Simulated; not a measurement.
GdTiGe: single-point calculation (part 2 of 2)

GdTiGe (P4/nmm, 6 atoms in the cell); DFT r2SCAN, scalar-relativistic, plane waves, PAW, spin-polarised; cutoff 500 eV, 8×8×4 k-mesh, Gaussian smearing of 0.05 eV, collinear spins. The structure derives from an entry of the Crystallography Open Database.

Geometry of the input (Å; fractional positions):
```
4.0700  0.0000  0.0000
0.0000  4.0700  0.0000
0.0000  0.0000  7.8081
Gd 0.5000  0.0000  0.6537
Gd 0.0000  0.5000  0.3463
Ti 0.0000  0.0000  0.0000
Ti 0.5000  0.5000  0.0000
Ge 0.5000  0.0000  0.2367
Ge 0.0000  0.5000  0.7633
```

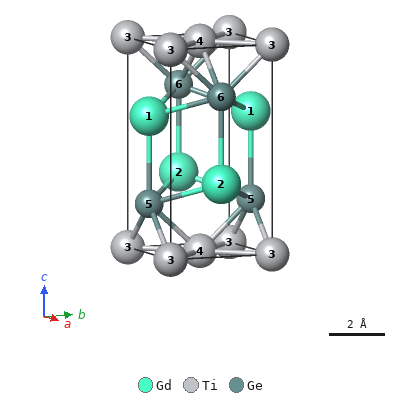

*The structure as given in the input (ball-and-stick view of the cell of the calculation, seen slightly off an axis; atoms are numbered from 1 in the order of the input).*

### Output, continued
```
SCF iter   1: F=—  HF=-32311.472766 eV  |F-HF|=—  |Δ(HF+E_count)|=         —  Δρ=4.21e-2 (↑4.21e-2 ↓3.66e-2)  dr2=1.71e1  dr2_τ=1.04e-1  dr2_m=3.78e-1  M=14.366 μB ∫|m|=14.682 μB  β_m=1.00  ethr=3.10e-3  ⟨swp⟩=6.2  Hψ=22095  notcnv=0  defer=8
Mixer restart at iter 1: flushing history
preconditioner: auto → Kerker (q_TF=auto, 2.559 Å⁻¹)  [metal: Δε(μ)=0.001 eV  Ē_g=14.191 eV  σ=0.050 eV  W_gap=0.01  n_scr=38 (ndim 8)  ℏωp=26.9 eV  f_vac=0.000  D(μ)=9.49/eV (n_scr^D=116)]
spin=Collinear: Kerker preconditioning applied to the charge; magnetization (m = ρ↑ − ρ↓) channel mixes plain (no charge-response kernel on spin).
SCF iter   2: F=—  HF=-32310.320384 eV  |F-HF|=—  |Δ(HF+E_count)|=    1.15e0  Δρ=1.72e-2 (↑1.53e-2 ↓1.72e-2)  dr2=9.67e-1  dr2_τ=3.02e-2  dr2_m=4.40e-2  M=14.378 μB ∫|m|=15.216 μB  β_m=1.00  ethr=3.10e-3  ⟨swp⟩=3.3  Hψ=12336  notcnv=0  defer=473  κ⁻¹=1.0e0(r=1)
SCF iter   3: F=—  HF=-32310.650712 eV  |F-HF|=—  |Δ(HF+E_count)|=   3.30e-1  Δρ=1.38e-2 (↑1.13e-2 ↓1.38e-2)  dr2=5.64e-1  dr2_τ=2.94e-3  dr2_m=2.59e-2  M=14.260 μB ∫|m|=15.725 μB  β_m=1.00  ethr=1.10e-3  ⟨swp⟩=2.6  Hψ=7916  notcnv=0  defer=460  κ⁻¹=6.7e-3(r=2)
SCF iter   4: F=—  HF=-32311.237528 eV  |F-HF|=—  |Δ(HF+E_count)|=   5.87e-1  Δρ=7.81e-3 (↑6.61e-3 ↓7.81e-3)  dr2=2.52e-1  dr2_τ=1.37e-3  dr2_m=6.82e-3  M=13.901 μB ∫|m|=16.562 μB  β_m=1.00  ethr=6.41e-4  ⟨swp⟩=3.4  Hψ=10167  notcnv=0  defer=459  κ⁻¹=2.0e-3(r=3)
SCF iter   5: F=—  HF=-32311.750381 eV  |F-HF|=—  |Δ(HF+E_count)|=         —  Δρ=8.16e-3 (↑6.78e-3 ↓8.16e-3)  dr2=1.30e-1  dr2_τ=2.91e-3  dr2_m=4.88e-2  M=13.182 μB ∫|m|=17.454 μB  β_m=1.00  ethr=2.87e-4  ⟨swp⟩=2.5  Hψ=10650  notcnv=0  defer=488
Mixer restart at iter 5: flushing history
SCF iter   6: F=—  HF=-32311.750772 eV  |F-HF|=—  |Δ(HF+E_count)|=   3.91e-4  Δρ=3.83e-3 (↑3.05e-3 ↓3.83e-3)  dr2=8.61e-2  dr2_τ=2.20e-4  dr2_m=2.38e-3  M=13.133 μB ∫|m|=17.588 μB  β_m=1.00  ethr=1.48e-4  ⟨swp⟩=2.1  Hψ=8935  notcnv=0  defer=489  κ⁻¹=1.0e0(r=1)
SCF iter   7: F=—  HF=-32311.757778 eV  |F-HF|=—  |Δ(HF+E_count)|=   7.01e-3  Δρ=2.11e-3 (↑2.06e-3 ↓2.11e-3)  dr2=3.34e-2  dr2_τ=6.45e-5  dr2_m=1.94e-4  M=13.131 μB ∫|m|=17.672 μB  β_m=1.00  ethr=9.78e-5  ⟨swp⟩=2.2  Hψ=8213  notcnv=0  defer=490  κ⁻¹=1.4e-1(r=2)
SCF iter   8: F=—  HF=-32311.768829 eV  |F-HF|=—  |Δ(HF+E_count)|=   1.11e-2  Δρ=9.16e-4 (↑7.93e-4 ↓9.16e-4)  dr2=4.01e-3  dr2_τ=2.22e-5  dr2_m=1.31e-4  M=13.151 μB ∫|m|=17.694 μB  β_m=1.00  ethr=3.80e-5  ⟨swp⟩=2.2  Hψ=11182  notcnv=0  defer=518  κ⁻¹=6.4e-3(r=3)
SCF iter   9: F=—  HF=-32311.770767 eV  |F-HF|=—  |Δ(HF+E_count)|=   1.94e-3  Δρ=4.53e-4 (↑4.16e-4 ↓4.53e-4)  dr2=1.34e-3  dr2_τ=5.48e-6  dr2_m=1.71e-5  M=13.158 μB ∫|m|=17.654 μB  β_m=1.00  ethr=4.56e-6  ⟨swp⟩=2.0  Hψ=10289  notcnv=0  defer=518  κ⁻¹=2.0e-3(r=4)
SCF iter  10: F=—  HF=-32311.771012 eV  |F-HF|=—  |Δ(HF+E_count)|=   2.45e-4  Δρ=3.05e-4 (↑2.78e-4 ↓3.05e-4)  dr2=3.25e-4  dr2_τ=4.15e-6  dr2_m=3.31e-5  M=13.157 μB ∫|m|=17.645 μB  β_m=1.00  ethr=1.52e-6  ⟨swp⟩=2.0  Hψ=10210  notcnv=0  defer=518  κ⁻¹=6.8e-4(r=5)
SCF iter  11: F=—  HF=-32311.771100 eV  |F-HF|=—  |Δ(HF+E_count)|=   8.76e-5  Δρ=1.62e-4 (↑1.62e-4 ↓1.42e-4)  dr2=1.12e-4  dr2_τ=1.07e-6  dr2_m=4.86e-6  M=13.153 μB ∫|m|=17.662 μB  β_m=1.00  ethr=3.69e-7  ⟨swp⟩=2.0  Hψ=9410  notcnv=0  defer=518  κ⁻¹=3.0e-4(r=6)
SCF iter  12: F=—  HF=-32311.771169 eV  |F-HF|=—  |Δ(HF+E_count)|=   6.96e-5  Δρ=6.56e-5 (↑6.56e-5 ↓5.68e-5)  dr2=1.44e-5  dr2_τ=1.48e-7  dr2_m=1.30e-6  M=13.153 μB ∫|m|=17.664 μB  β_m=1.00  ethr=1.27e-7  ⟨swp⟩=2.0  Hψ=9513  notcnv=0  defer=518  κ⁻¹=5.4e-5(r=7)
SCF iter  13: F=—  HF=-32311.771187 eV  |F-HF|=—  |Δ(HF+E_count)|=   1.79e-5  Δρ=2.99e-5 (↑2.99e-5 ↓2.94e-5)  dr2=2.86e-6  dr2_τ=4.52e-8  dr2_m=1.44e-7  M=13.154 μB ∫|m|=17.660 μB  β_m=1.00  ethr=1.63e-8  ⟨swp⟩=2.1  Hψ=9561  notcnv=0  defer=518  κ⁻¹=9.2e-6(r=8)
SCF iter  14: F=—  HF=-32315.787154 eV  |F-HF|=—  |Δ(HF+E_count)|=         —  Δρ=6.00e-2 (↑5.90e-2 ↓6.00e-2)  dr2=3.69e-2  dr2_τ=2.22e-1  dr2_m=4.19e0  M=18.012 μB ∫|m|=18.151 μB  β_m=1.00  ethr=3.25e-9  ⟨swp⟩=2.1  Hψ=9558  notcnv=0  defer=518
Mixer restart at iter 14: flushing history
SCF iter  15: F=—  HF=-32311.620107 eV  |F-HF|=—  |Δ(HF+E_count)|=    4.17e0  Δρ=8.46e-3 (↑8.46e-3 ↓8.04e-3)  dr2=4.29e-3  dr2_τ=3.01e-3  dr2_m=7.99e-2  M=17.313 μB ∫|m|=17.668 μB  β_m=1.00  ethr=5.68e-5  ⟨swp⟩=4.1  Hψ=14301  notcnv=0  defer=513
SCF iter  16: F=—  HF=-32311.712973 eV  |F-HF|=—  |Δ(HF+E_count)|=   9.29e-2  Δρ=2.67e-3 (↑2.67e-3 ↓2.29e-3)  dr2=2.41e-3  dr2_τ=2.65e-4  dr2_m=6.58e-3  M=17.118 μB ∫|m|=17.552 μB  β_m=1.00  ethr=4.88e-6  ⟨swp⟩=3.3  Hψ=12712  notcnv=0  defer=451  κ⁻¹=1.0e0(r=1)
SCF iter  17: F=—  HF=-32311.711180 eV  |F-HF|=—  |Δ(HF+E_count)|=         —  Δρ=7.76e-4 (↑6.32e-4 ↓7.76e-4)  dr2=1.94e-3  dr2_τ=9.77e-6  dr2_m=6.65e-5  M=17.048 μB ∫|m|=17.510 μB  β_m=1.00  ethr=2.74e-6  ⟨swp⟩=2.8  Hψ=10843  notcnv=0  defer=452
Mixer restart at iter 17: flushing history
SCF iter  18: F=—  HF=-32311.710583 eV  |F-HF|=—  |Δ(HF+E_count)|=   5.96e-4  Δρ=5.72e-4 (↑4.94e-4 ↓5.72e-4)  dr2=1.40e-3  dr2_τ=5.75e-6  dr2_m=3.12e-5  M=17.060 μB ∫|m|=17.518 μB  β_m=1.00  ethr=2.20e-6  ⟨swp⟩=2.0  Hψ=8371  notcnv=0  defer=452  κ⁻¹=1.0e0(r=1)
SCF iter  19: F=—  HF=-32311.710739 eV  |F-HF|=—  |Δ(HF+E_count)|=   1.55e-4  Δρ=3.32e-4 (↑3.32e-4 ↓2.63e-4)  dr2=5.12e-4  dr2_τ=3.79e-6  dr2_m=5.78e-5  M=17.106 μB ∫|m|=17.557 μB  β_m=1.00  ethr=1.59e-6  ⟨swp⟩=2.0  Hψ=9783  notcnv=0  defer=452  κ⁻¹=3.4e-2(r=2)
SCF iter  20: F=—  HF=-32311.711069 eV  |F-HF|=—  |Δ(HF+E_count)|=         —  Δρ=1.60e-4 (↑1.60e-4 ↓9.55e-5)  dr2=9.34e-5  dr2_τ=4.37e-7  dr2_m=3.63e-6  M=17.163 μB ∫|m|=17.615 μB  ethr=5.82e-7  ⟨swp⟩=2.0  Hψ=9560  notcnv=0  defer=452
Mixer restart at iter 20: flushing history
SCF iter  21: F=—  HF=-32311.771187 eV  |F-HF|=—  |Δ(HF+E_count)|=         —  Δρ=1.57e-5 (↑1.57e-5 ↓1.29e-5)  dr2=6.27e-7  dr2_τ=1.30e-8  dr2_m=4.70e-8  M=13.154 μB ∫|m|=17.658 μB  β_m=1.00  ethr=3.25e-9  ⟨swp⟩=3.8  Hψ=15104  notcnv=0  defer=454
SCF iter  22: F=—  HF=-32311.771187 eV  |F-HF|=—  |Δ(HF+E_count)|=   6.84e-7  Δρ=1.12e-5 (↑1.12e-5 ↓9.34e-6)  dr2=3.86e-7  dr2_τ=5.78e-9  dr2_m=1.62e-8  M=13.154 μB ∫|m|=17.659 μB  β_m=1.00  ethr=7.12e-10  ⟨swp⟩=2.0  Hψ=8108  notcnv=0  defer=454  κ⁻¹=1.0e0(r=1)
SCF iter  23: F=—  HF=-32311.771188 eV  |F-HF|=—  |Δ(HF+E_count)|=   9.10e-7  Δρ=6.21e-6 (↑3.81e-6 ↓6.21e-6)  dr2=3.02e-7  dr2_τ=1.54e-9  dr2_m=5.90e-9  M=13.154 μB ∫|m|=17.660 μB  β_m=1.00  ethr=4.39e-10  ⟨swp⟩=2.1  Hψ=9560  notcnv=0  defer=454  κ⁻¹=2.1e-1(r=2)
SCF iter  24: F=—  HF=-32311.771188 eV  |F-HF|=—  |Δ(HF+E_count)|=   3.42e-8  Δρ=5.61e-6 (↑3.02e-6 ↓5.61e-6)  dr2=2.76e-7  dr2_τ=9.42e-10  dr2_m=8.73e-9  M=13.154 μB ∫|m|=17.660 μB  β_m=1.00  ethr=3.43e-10  ⟨swp⟩=1.3  Hψ=5630  notcnv=0  defer=454  κ⁻¹=4.7e-3(r=3)
SCF iter  25: F=-32311.771188 eV  HF=-32311.771188 eV  |F-HF|=2.63e-9  |Δ(HF+E_count)|=   3.05e-8  Δρ=2.60e-6 (↑1.86e-6 ↓2.60e-6)  dr2=2.25e-8  dr2_τ=2.46e-10  dr2_m=1.02e-9  M=13.154 μB ∫|m|=17.659 μB  ethr=1.14e-10  ⟨swp⟩=15.1  Hψ=41194  notcnv=0
SCF 1 converged in 25 iterations: F = -32311.771188 eV  dr2 = 2.25e-8
  greatest PAW one-centre occupation: 1.001 electrons in one spin orbital (limit 2), on the Ti atom at site 3 (counted from 0), in its partial waves of l = 1
this state was not tested for a lower state beside it, because the mixer in use, unlike msr1, does not test its closes by its own steps (another_mixer; see scf.mixing.algorithm and scf.lower_state_search)
SCF converged after 25 iterations
Magnetization: 13.1537 μB (50.5769 up, 37.4231 down)
Absolute magnetization: 17.6612 μB (∫|ρ↑−ρ↓|, with the PAW one-centre terms)
Spin contamination: 1.9521 ħ² per cell (⟨S²⟩ above its minimum at these occupations)
Per-site moments (μB) at R_I (Å): [(7.235243328779526, 1.2385304762216955), (7.235243328779527, 1.2385304762216955), (-0.839561973464436, 1.1338894534363295), (-0.8395619734644353, 1.1338894534363295), (-0.03448171499317663, 1.1338894534363295), (-0.0344817149931771, 1.1338894534363295)]
Free energy (F): -32311.771188 eV
Harris-Foulkes:  -32311.771188 eV  (|F-HF|=2.63e-9)
Internal energy: -32311.770010 eV  (E = F + TS)
E sigma→0 (E₀):  -32311.770599 eV
Entropy (-TS):   -0.001179 eV (-0.196 meV/atom)
Fermi energy:    12.791980 eV
--- Per-component energies (eV) ---
  E_band       = -578.939356
  E_kinetic    = 1579.036504
  E_local      = -10054.303709  (includes V_loc(G=0)·N_el)
  E_nonlocal   = 1422.108747
  E_hartree    = 4296.087724
  E_xc         = -779.938990
  E_vxc        = -973.617872  (∫ρ·V_xc dr)
  E_paw        = -19117.063867  (= ΣΔE_a)
  E_vpaw       = -1200.951998  (= ΣTr[D̂ρ^β])
  E_aug_tail   = 0.000211  (compensation charges beyond the density's cutoff)
  E_vtau       = 56.615325  (kinetic-family band-sum trace: ∫τ·v_τ [+ j·A + Jᵃ·Aᵃ] dr)
  E_ewald      = -9655.696834
  E_core_change = -1.999795  (= ΣΔE_core)
  E_smearing   = -0.001179  (= −TS)
  E_closure    = 0.000000  (closes the sum)
  Σ components = -32311.771188   (vs F -32311.771188, Δ=0.00e0)
--- Forces (eV/Å), atoms counted from 1 ---
  atom   1  Gd     0.00000000     0.00000000    -0.29279172
  atom   2  Gd     0.00000000     0.00000000     0.29279172
  atom   3  Ti     0.00000000     0.00000000     0.00000000
  atom   4  Ti     0.00000000     0.00000000     0.00000000
  atom   5  Ge     0.00000000     0.00000000    -0.05299890
  atom   6  Ge     0.00000000     0.00000000     0.05299890
  max |Σ_I F_I| component: 5.55e-17 eV/Å
--- Stress (GPa, compression-positive) ---
       -0.674060       0.000000       0.000000
        0.000000      -0.674060       0.000000
        0.000000       0.000000       0.805255
  P = ⅓ Tr σ = -0.1810 GPa (-1.810 kbar)
--- Band table (eV; the first three rows and the last of 90) ---
  k-point 0 ↑: bands = ["-45.7064", "-45.6185", "-33.8181", "-33.7910", "-21.0023", "-21.0023", "-20.9545", "-20.8543", "-20.6798", "-20.6798", "-11.2249", "-11.2190", "-11.2190", "-11.2135", "-11.2135", "-11.2121", "-11.2117", "-11.2089", "-11.2056", "-11.1990", "-10.6141", "-10.5845", "-10.5845", "-10.4752", "-10.4752", "-10.4576", "3.0789", "4.0717", "7.6983", "7.7058", "7.7058", "7.7212", "7.7212", "7.7281", "7.7485", "7.7498", "7.7563", "7.7722", "7.7722", "7.7729", "7.7729", "7.7809", "8.5409", "10.3692", "11.3023", "11.3023", "11.5299", "11.7543", "12.8054", "12.8054", "12.9030", "13.3059", "13.5429", "14.4042", "14.4042", "14.9559", "15.4189", "15.6663", "15.9904", "15.9904", "16.3407", "16.3548"]
  k-point 1 ↑: bands = ["-45.7064", "-45.6185", "-33.8182", "-33.7910", "-21.0023", "-21.0023", "-20.9545", "-20.8543", "-20.6798", "-20.6798", "-11.2258", "-11.2197", "-11.2197", "-11.2127", "-11.2127", "-11.2120", "-11.2117", "-11.2089", "-11.2057", "-11.1987", "-10.6103", "-10.5851", "-10.5851", "-10.4747", "-10.4747", "-10.4612", "3.2076", "3.9188", "7.6997", "7.7056", "7.7056", "7.7201", "7.7201", "7.7286", "7.7484", "7.7528", "7.7540", "7.7715", "7.7715", "7.7749", "7.7749", "7.7803", "8.6344", "9.9099", "11.3527", "11.3527", "11.6370", "11.9037", "12.6861", "12.6861", "13.1960", "13.3184", "13.4682", "14.5333", "14.5333", "15.1353", "15.3350", "15.6588", "15.6588", "16.0935", "16.3548", "16.4274"]
  k-point 2 ↑: bands = ["-45.7064", "-45.6185", "-33.8182", "-33.7909", "-21.0023", "-21.0023", "-20.9545", "-20.8543", "-20.6797", "-20.6797", "-11.2266", "-11.2203", "-11.2203", "-11.2121", "-11.2121", "-11.2120", "-11.2117", "-11.2088", "-11.2057", "-11.1984", "-10.6063", "-10.5857", "-10.5857", "-10.4741", "-10.4741", "-10.4650", "3.4686", "3.6332", "7.7013", "7.7053", "7.7053", "7.7191", "7.7191", "7.7291", "7.7479", "7.7516", "7.7536", "7.7715", "7.7715", "7.7762", "7.7762", "7.7797", "8.8715", "9.3744", "11.4108", "11.4108", "11.7821", "12.1450", "12.5639", "12.5639", "12.8683", "13.3313", "13.7535", "14.7573", "14.7573", "15.2614", "15.2791", "15.2791", "15.7626", "16.3547", "16.4960", "16.5035"]
  k-point 44 ↓: bands = ["-46.6385", "-46.6385", "-30.0051", "-30.0051", "-22.1279", "-22.1279", "-21.8292", "-21.8292", "-21.6566", "-21.6566", "-11.2193", "-11.2193", "-11.2193", "-11.2193", "-11.2181", "-11.2181", "-11.2078", "-11.2078", "-11.2002", "-11.2002", "-8.0283", "-8.0283", "-7.8320", "-7.8320", "-7.7600", "-7.7600", "4.5530", "4.5530", "9.2791", "9.2791", "10.7580", "10.7580", "11.1956", "11.1956", "12.0006", "12.0006", "12.1163", "12.1163", "14.0180", "14.0180", "14.6090", "14.6090", "14.7314", "14.7314", "14.8727", "14.8727", "14.8784", "14.8784", "14.8863", "14.8863", "14.9198", "14.9198", "14.9499", "14.9499", "15.0041", "15.0041", "15.1797", "15.1797", "16.1081", "16.1081", "18.4356", "18.4356"]
--- Löwdin populations: 6 sites ---
  site symbol       q [e]    m [muB]
     0     Gd     17.7085     7.6894
     1     Gd     17.7085     7.6894
     2     Ti     11.3923    -1.0699
     3     Ti     11.3923    -1.0699
     4     Ge     14.7227    -0.0452
     5     Ge     14.7227    -0.0452
  spilling = 0.004011 (of n_electrons = 88.000000)
--- Occupation matrices: 2 shells (Löwdin-built; ε = 2.00e-2, provisional) ---
  Gd0 f_4F: site group C4v (4mm)
  Gd0 f_4F up     Tr n = 6.9939  λ = 0.999 0.999 0.999 0.999 0.999 0.999 0.999  [7× z3 0.14 E(0.57)]
  Gd0 f_4F dn     Tr n = 0.0475  λ = 0.003 0.005 0.005 0.008 0.009 0.009 0.010  [7× z3 0.14 E(0.57)]
  Gd1 f_4F: site group C4v (4mm)
  Gd1 f_4F up     Tr n = 6.9939  λ = 0.999 0.999 0.999 0.999 0.999 0.999 0.999  [7× z3 0.14 E(0.57)]
  Gd1 f_4F dn     Tr n = 0.0475  λ = 0.003 0.005 0.005 0.008 0.009 0.009 0.010  [7× z3 0.14 E(0.57)]
  Tr n, λ and their labels are of the run-group-symmetrised matrices; stabiliser: 16 of 32 elements of G0×{1,Θ} (closed), max defect 2.8e-15 at τ = 4.2e-3
```

### File populations.tsv
```
# site	symbol	l	j	q_up	q_dn
# orbitals = lowdin
# n_electrons = 88.000000
# spilling = 0.004011
# projection_atom_Gd: [Kr 4d10] 4f7 5s2 5p6 5d1 6s2
0	Gd	0_5S	-	0.981775	0.985126
0	Gd	0_6S	-	0.277538	0.218331
0	Gd	1_5P	-	2.991737	2.980384
0	Gd	2_5D	-	1.454054	0.778199
0	Gd	3_4F	-	6.993866	0.047506
1	Gd	0_5S	-	0.981775	0.985126
1	Gd	0_6S	-	0.277538	0.218331
1	Gd	1_5P	-	2.991737	2.980384
1	Gd	2_5D	-	1.454054	0.778199
1	Gd	3_4F	-	6.993866	0.047506
2	Ti	0_3S	-	0.955758	0.954649
2	Ti	0_4S	-	0.295527	0.325478
2	Ti	1_3P	-	2.993519	2.995030
2	Ti	2_3D	-	0.916430	1.955940
3	Ti	0_3S	-	0.955758	0.954649
3	Ti	0_4S	-	0.295527	0.325478
3	Ti	1_3P	-	2.993519	2.995030
3	Ti	2_3D	-	0.916430	1.955940
4	Ge	0_4S	-	0.680878	0.690883
4	Ge	1_4P	-	1.660253	1.695536
4	Ge	2_3D	-	4.997613	4.997509
5	Ge	0_4S	-	0.680878	0.690883
5	Ge	1_4P	-	1.660253	1.695536
5	Ge	2_3D	-	4.997613	4.997509
```

### Results in brief

| quantity | value |
| --- | --- |
| outcome | converged |
| space group (tolerance 0.01 Å) | P4/nmm (129) |
| electrons treated | 88 |
| free energy | −32311.7712 eV |
| Fermi energy | 12.792 eV |
| gap on the k-point mesh | none (metallic) |
| net moment of the cell | 13.15 μB |
| integrated absolute moment | 17.66 μB |
| pressure | −0.18 GPa |
| largest force (length of the vector) | 0.293 eV/Å |
| hardware | 4 threads of Intel Xeon @ 2.50GHz (Skylake/Cascade Lake), 64 GiB of memory available, shared host |
| wall time | 78 s (CPU time 4.8 min) |
| peak memory | 1.5 GiB |

### Remarks

Warnings of the run: no lower state was ruled out.
